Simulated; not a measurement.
BaGa2H2: several calculations on one system

### Relaxation

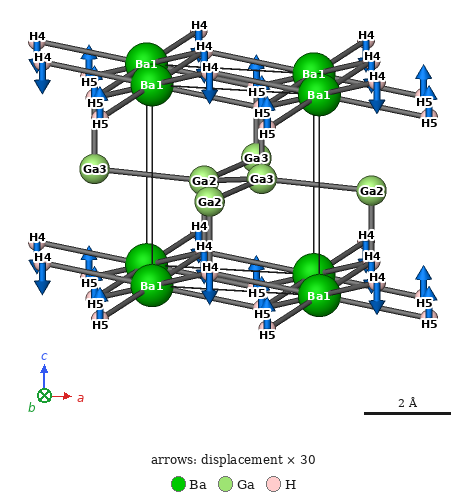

This is a relaxation of crystalline BaGa₂H₂ (set up in P-3m1). The starting structure is drawn; blue arrows show the displacements (the part carried along by the change of the cell is left out), 30 times their true length.

The picture is a ball-and-stick view of the cell of the calculation, seen from a free direction.

Case: volume × 0.91, shape and atoms relaxed.

The calculation used DFT PBE, scalar-relativistic, plane waves, PAW.

Input
```yaml
crystal:
  lattice:
    - [4.4433311228, 0.0, 0.0]
    - [-2.2216655614, 3.8480376298, 0.0]
    - [0.0, 0.0, 4.7212994259]
  atoms:
    - { symbol: Ba, position: [0.0, 0.0, 0.0] }
    - { symbol: Ga, position: [0.3333333333, 0.6666666667, 0.4697549403] }
    - { symbol: Ga, position: [0.6666666667, 0.3333333333, 0.5302450597] }
    - { symbol: H, position: [0.3333333333, 0.6666666667, 0.115499931] }
    - { symbol: H, position: [0.6666666667, 0.3333333333, 0.884500069] }
basis:
  ecutwfc: 420
kpoints:
  mp_grid: { grid: [9, 9, 8] }
hamiltonian:
  xc: pbe
scf:
  occupations: { method: gaussian, width: 0.1 }
output:
  forces: true
  stress: true
  eigenvalues: true
  write_density: true
  write_potential: true
  elf: true
  volumetric_format: npy
relax:
  adjacent_minimum: "off"
  f_tol: 0.01
  max_steps: 30
  cell: { stress_tol: 0.1, fix: [volume] }
```

Command:
```bash
dft run input.yaml --threads 1 --pin off --max-ram 2560MiB --backend cpu --events-out ev --progress --plain --runs-dir out
```

Atoms of which element are displaced furthest, and by how much?

Answer. Hydrogen: up to 0.026 Å, against 0.002 Å for gallium.

Describe the change and its energy.

Answer. The largest moves relative to the cell, 0.026 Å, are those of H4 and H5. H4 goes along −c. By element the largest moves are H 0.026 Å, Ga 0.002 Å. Ba stays in place. The drawn cell changes at constant volume: a = b 4.443 → 4.463 Å (+0.4 %), c 4.721 → 4.680 Å (−0.9 %). Among the contacts that change: Ga2–H4 1.673 → 1.686 Å, Ga2–Ga3 2.581 → 2.592 Å, Ba1–H4 2.623 → 2.628 Å. The space group stays P-3m1 (No. 164). Over 2 accepted moves (3 points after the start) the energy falls by 0.6 meV per atom. The largest force component goes from 0.097 to 0.0076 eV/Å. Pressure: 4.80 GPa at the start and 4.42 GPa at the end. At 1 point the geometry stayed and the basis and grid were re-selected for the new cell (energy shift of less than 0.05 meV per atom at most each time).

### Relaxation

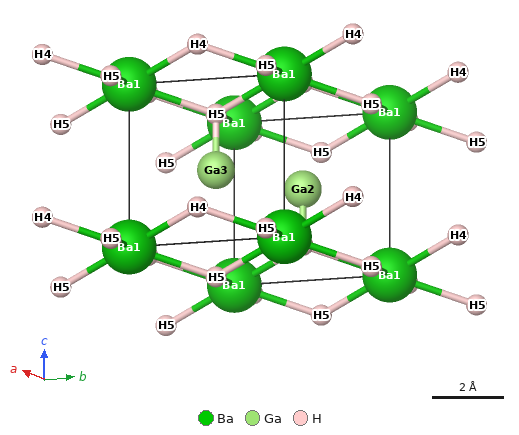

This is the input geometry for a relaxation of crystalline BaGa2H2 (set up in P-3m1). Style: ball-and-stick. Shown: the cell of the calculation, from a free direction.

Case: volume × 0.97, shape and atoms relaxed.

The calculation used DFT PBE, scalar-relativistic, plane waves, PAW.

Input
```yaml
crystal:
  lattice:
    - [4.5073851592, 0.0, 0.0]
    - [-2.2536925796, 3.9035100525, 0.0]
    - [0.0, 0.0, 4.8905747665]
  atoms:
    - { symbol: Ba, position: [0.0, 0.0, 0.0] }
    - { symbol: Ga, position: [0.3333333333, 0.6666666667, 0.4697882079] }
    - { symbol: Ga, position: [0.6666666667, 0.3333333333, 0.5302117921] }
    - { symbol: H, position: [0.3333333333, 0.6666666667, 0.1256962857] }
    - { symbol: H, position: [0.6666666667, 0.3333333333, 0.8743037143] }
basis:
  ecutwfc: 420
kpoints:
  mp_grid: { grid: [9, 9, 8] }
hamiltonian:
  xc: pbe
scf:
  occupations: { method: gaussian, width: 0.1 }
output:
  forces: true
  stress: true
  eigenvalues: true
relax:
  adjacent_minimum: "off"
  f_tol: 0.01
  max_steps: 30
  cell: { stress_tol: 0.1, fix: [volume] }
```

Command:
```bash
dft run input.yaml --threads 1 --pin off --max-ram 2560MiB --backend cpu --events-out ev --progress --plain --runs-dir out
```

Predict the outcome.

The largest moves relative to the cell, 0.023 Å, are those of H4 and H5. H4 goes along −c. Ga and Ba stay in place. The drawn cell changes at constant volume: a = b 4.507 → 4.522 Å (+0.3 %), c 4.891 → 4.859 Å (−0.7 %). Some distances before and after: Ga2–H4 1.683 → 1.695 Å. The space group stays P-3m1 (No. 164). After 3 accepted moves (4 points after the start) the energy has fallen by 0.4 meV per atom. Largest force component: 0.091 eV/Å at the start, 0.00061 eV/Å at the end. Pressure: 1.53 GPa at the start and 1.26 GPa at the end. At 1 point the geometry stayed and the basis and grid were re-selected for the new cell (energy shift of less than 0.05 meV per atom at most each time). Cost: 56 s on 1 thread of Arm Neoverse V1, with other jobs on the host, peak memory 0.45 GiB.

### A change

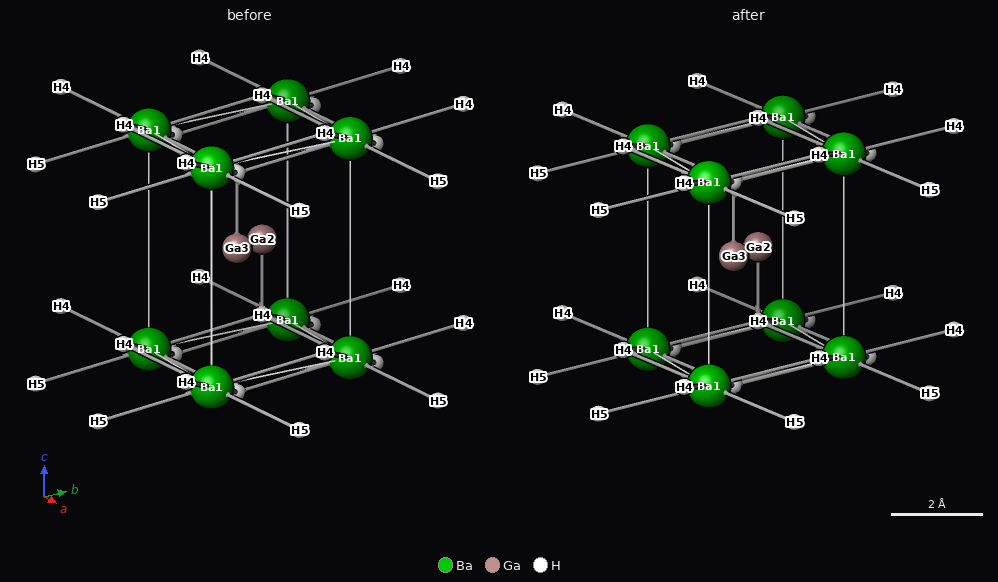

Left: crystalline BaGa2H2 (set up in P-3m1). Right: the same structure after one change, at the same scale. The picture is a ball-and-stick view of the cell of the calculation, seen slightly off an axis.

Computed with an electronic-structure code, DFT PBE, scalar-relativistic, plane waves, PAW. (plane-wave cutoff 420 eV; k-point mesh 9 × 9 × 8; occupations gaussian; smearing width 0.1 eV; no spin polarisation)

What distinguishes the right structure from the left one?

The volume is changed by −12.0 %. The cell's shape and the atoms are relaxed at that volume.

What does the change do?

The energy rises by 38.2 meV per atom. Pressure: 0.0 GPa before, 6.4 GPa after. Cell: a = b 4.553 → 4.433 Å (−2.6 %), c 4.940 → 4.587 Å (−7.2 %). Volume −12.0 %. The largest moves relative to the cell, 0.10 Å, are those of H4 and H5. H5 goes along +c. Ga and Ba stay in place. Near-neighbour distances before and after: Ba–H 2.701 → 2.603 Å, Ga–Ga 2.646 → 2.574 Å, Ga–H 1.700 → 1.683 Å. The space group stays P-3m1 (No. 164).
